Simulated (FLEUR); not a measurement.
System: PrBi, space group Fm-3m (No. 225).

Starting cell:
```
CELL_PARAMETERS angstrom
0.00000 3.22400 3.22400
3.22400 0.00000 3.22400
3.22400 3.22400 0.00000
ATOMIC_POSITIONS crystal
Bi 0.50000 0.50000 0.50000
Pr 0.00000 0.00000 0.00000
```

Computed with FLEUR MaX-R8.1 (later development tree): all-electron LAPW DFT, collinear spins; energies at scaled volumes of the given cell, shape and fractions fixed, counted from the fit's minimum, third-order Birch-Murnaghan fit. Level: WC, collinear spin, no spin-orbit coupling.

```json
{"setting": "k mesh", "value": "7×7×7"}
{"setting": "occupations", "value": "Fermi–Dirac"}
{"setting": "smearing width", "value": "0.05 eV"}
{"setting": "potentials", "value": "all electron"}
{"setting": "program settings", "value": "basis FLAPW, kmax 4.1 1/bohr"}
```

Predict the energy against volume. The volume takes the values 31.50, 32.17, 33.51, 34.85, 35.52 Å³/atom.

A third-order Birch–Murnaghan fit gives V0 = 32.92 Å³/atom, B0 = 48.9 GPa and B′ = 4.6. The energy is 10.15 meV/atom at volume 31.50 Å³/atom and 27.20 meV/atom at 35.52 Å³/atom; the lowest computed point is at volume 33.51 Å³/atom (1.57 meV/atom), and no other minimum shows among the points.

| volume (Å³/atom) | energy (meV/atom) |
| --- | --- |
| 31.50 | 10.15 |
| 32.17 | 2.71 |
| 33.51 | 1.57 |
| 34.85 | 15.52 |
| 35.52 | 27.20 |

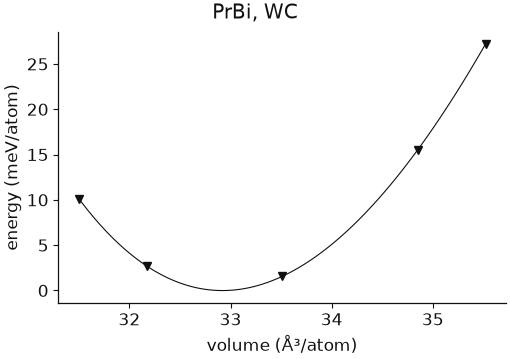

Limits of the calculation: may lie on a higher state; spin-orbit coupling left out, heavy elements.
